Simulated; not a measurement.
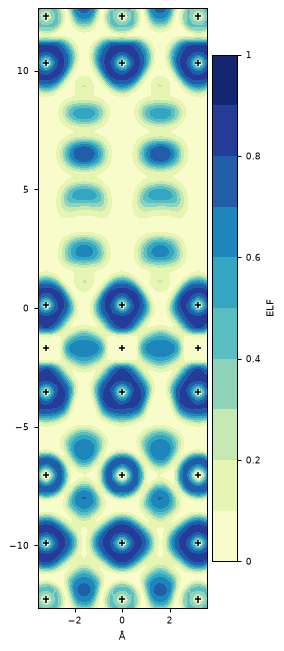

The electron localisation function on a plane through atoms (crosses mark nuclei in the plane).

The calculation used DFT LDA, scalar-relativistic, plane waves, PAW.

Candidates:
A. YNi2B2C, a = 3.47 Å, b = 3.47 Å, c = 10.23 Å, α = 90.00°, β = 90.00°, γ = 90.00°. Space group I4/mmm; a structure from a database of computed crystals, not necessarily the ambient phase; computed without spin polarisation.
B. MgScAlO4, a = 3.21 Å, b = 3.21 Å, c = 24.56 Å, α = 90.00°, β = 90.00°, γ = 120.00°. Space group R3m; a structure from a database of computed crystals, not necessarily the ambient phase.
C. TiSb2, a = 6.58 Å, b = 6.58 Å, c = 5.67 Å, α = 90.00°, β = 90.00°, γ = 90.00°. Space group I4/mcm; computed without spin polarisation.

Which candidate gave the map?

Answer. Candidate B: MgScAlO4 on the (010) plane of the conventional cell, which holds Mg, Sc, Al and O. Al–O (1.85 Å): the ELF peaks at about 0.85 in the valence shell of O, 0.6 Å from its nucleus, and is about 0.80 at the midpoint. Mg–O (1.95 Å): the ELF peaks at about 0.85 in the valence shell of O, 0.7 Å from its nucleus, and is about 0.35 at the midpoint: an ionic contact with no shared pair.

Wall-clock times: LDA cell relaxation (2 runs, 6 atoms), 2.3 to 3.5 min each; LDA single point (7 atoms), 4.2 min. They ran on 2 threads of Intel Xeon at 2.5 GHz (Skylake/Cascade Lake). This isn't a like-for-like benchmark. The hosts were shared, so the times are rough. The program was a development build.
